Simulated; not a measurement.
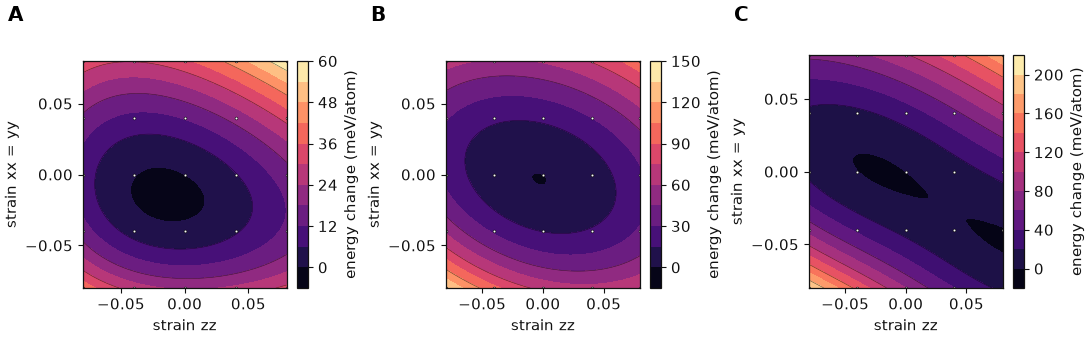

Each panel shows the map of the energy change over strain zz and strain xx = yy for one of these solids: Li₂S, Fm-3m (No. 225), 15.5 Å³/atom; LiH, Fm-3m (No. 225), 8.4 Å³/atom; TiH₂, I4/mmm (No. 139), 7.3 Å³/atom.

How it was computed, with an electronic-structure code: biaxial strain in the xy plane and strain along z of a crystal, fractional coordinates fixed, by plane-wave density functional theory with PAW datasets, free energies less that of the undisturbed cell, pressure positive in compression. Level: r2SCAN, no spin polarisation.

> Which panel belongs to which solid?

A is LiH (energy change from 0.00 meV/atom to 59.06 meV/atom); B is Li₂S (energy change from 0 meV/atom to 137 meV/atom); C is TiH₂ (energy change from 0 meV/atom to 203 meV/atom).

For Li₂S, limits of the calculation: reference crystal is not relaxed.

For LiH, limits of the calculation: reference crystal is not relaxed.

For TiH₂, limits of the calculation: reference crystal is not relaxed.

Cost: 75 of the runs behind this (r2SCAN single point; inputs of 2 to 3 atoms) took 0.9 to 34 s of wall time each (median 3.3 s), on one thread of Arm Neoverse V1 or Arm Neoverse V2. The hosts were shared with other jobs. The program was a development build.
